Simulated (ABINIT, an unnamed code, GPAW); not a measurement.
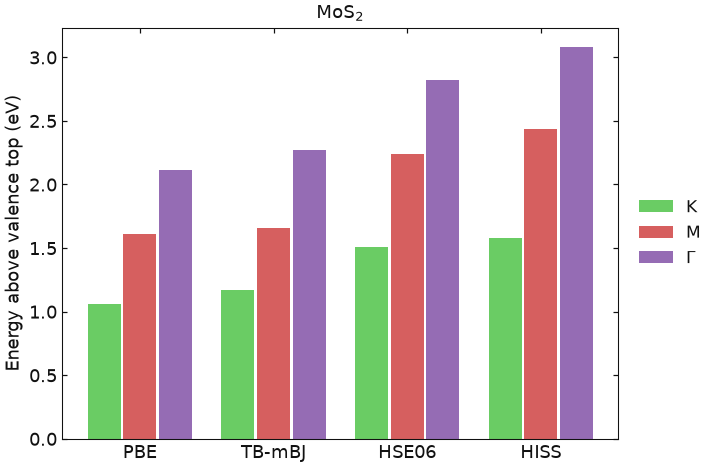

Lowest conduction level at each named k point, counted from the valence-band top at Γ, by several methods on one cell of MoS₂, space group P6_3/mmc (No. 194), 6 atoms in the cell; a = 3.169 Å, c = 12.324 Å (hexagonal axes). All runs are without spin-orbit coupling and carry no moments. In some of the methods the smallest gap lies off these points.

Question: How do the methods rank at K?

Answer: From low to high: PBE 1.06, TB-mBJ 1.17, HSE06 1.51, HISS 1.58 eV. Too close to rank are HSE06 against HISS.

Question: Do the methods agree on which of these conduction levels is lowest?

Answer: Yes: all put it at K.

```csv
method,program,K (eV),M (eV),Γ (eV)
PBE,ABINIT,1.06,1.61,2.11
TB-mBJ,GPAW,1.17,1.66,2.27
HSE06,unnamed code,1.51,2.24,2.82
HISS,unnamed code,1.58,2.44,3.08
```

Settings. PBE: JTH PAW PBE v2.0, 6×6×2 k mesh, 544 eV cutoff, Fermi-Dirac smearing of 0.05 eV (ABINIT). TB-mBJ: GPAW PAW data sets for LDA (gpaw-data 1.2.1), 6×6×2 k mesh, 600 eV cutoff, Fermi-Dirac smearing of 0.05 eV (GPAW 26.7.0). HSE06: unnamed-code PAW, 6×6×2 k mesh, 420 eV cutoff, Fermi-Dirac smearing of 0.05 eV (unnamed code). HISS: unnamed-code PAW, 6×6×2 k mesh, 420 eV cutoff, Fermi-Dirac smearing of 0.05 eV (unnamed code).

These are four of the 8 methods that were run on this cell. The runs come from different programs, which adds differences of its own. Spin-orbit coupling is left out, which matters for Mo. TB-mBJ, HSE06 and HISS: the PAW data sets were made with another functional. HSE06 and HISS: the k mesh is thin for exact exchange. LDA, GGA and most meta-GGA functionals understate gaps. TB-mBJ: this is a model potential built to give gaps, with no total energy. Over all k points computed the smallest gap is 0.89 eV in PBE, 1.12 eV in TB-mBJ and 1.44 eV in HSE06.

Wall times with 6 atoms in the input: HISS single point in the unnamed code, 36 s on 2 threads; HSE06 band structure in the unnamed code, 74 s on one NVIDIA H100 GPU, with 2 threads. Each time covers all that its run computed. The hosts were shared with other jobs. The unnamed code was a development build.
